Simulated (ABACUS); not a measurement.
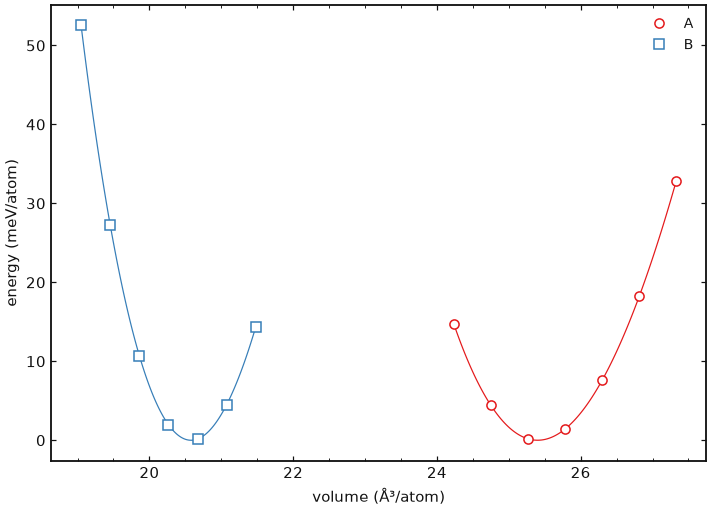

The figure compares two calculations of the energy against volume, each curve from its own zero. The first is for ZrSe₂, space group P-3m1 (No. 164).

The cell holds 3 atoms.

Method: DFT in plane waves or numerical atomic orbitals with pseudopotentials, no spin polarisation; energies at scaled volumes of the given cell, shape and fractions fixed, counted from the fit's minimum, third-order Birch-Murnaghan fit (ABACUS 3.10.1). Level: PBEsol.

- k mesh: 8×8×5
- occupations: Fermi–Dirac
- smearing width: 0.05 eV
- potentials: PseudoDojo NC SR 0.4.1 PBEsol standard
- wave cutoff: 1184 eV
- density cutoff: 4735 eV
- program settings: basis pw

In the second, Zr is replaced by Pt on all its sites, which gives PtSe₂ in the same structure.

Q: Which of A and B is the second calculation, and what did the change do?

A: B. The equilibrium volume falls from 25.40 to 20.58 Å³/atom (−19 %) and the bulk modulus rises from 81.4 to 127.2 GPa (+56 %).

For ZrSe₂, limits of the calculation: the atomic fractions, and in a volume scan the shape, are frozen while scaling, which makes layered, chain and framework solids too stiff.

For PtSe₂, limits of the calculation: spin-orbit coupling left out, heavy elements; the atomic fractions, and in a volume scan the shape, are frozen while scaling, which makes layered, chain and framework solids too stiff.

V0 and the bulk modulus come from third-order Birch–Murnaghan fits.

Time and hardware: 16 timed runs behind this (PBEsol equation of state; inputs of 3 atoms) took 25 s to 4 min of wall time each (median 32 s), on 4 MPI ranks of Intel Xeon 6975P-C (Granite Rapids) or Intel Xeon Platinum 8488C (Sapphire Rapids). Launch command: `OMP_NUM_THREADS=1 mpirun -np 4 abacus > log`. The hosts were shared with other jobs.
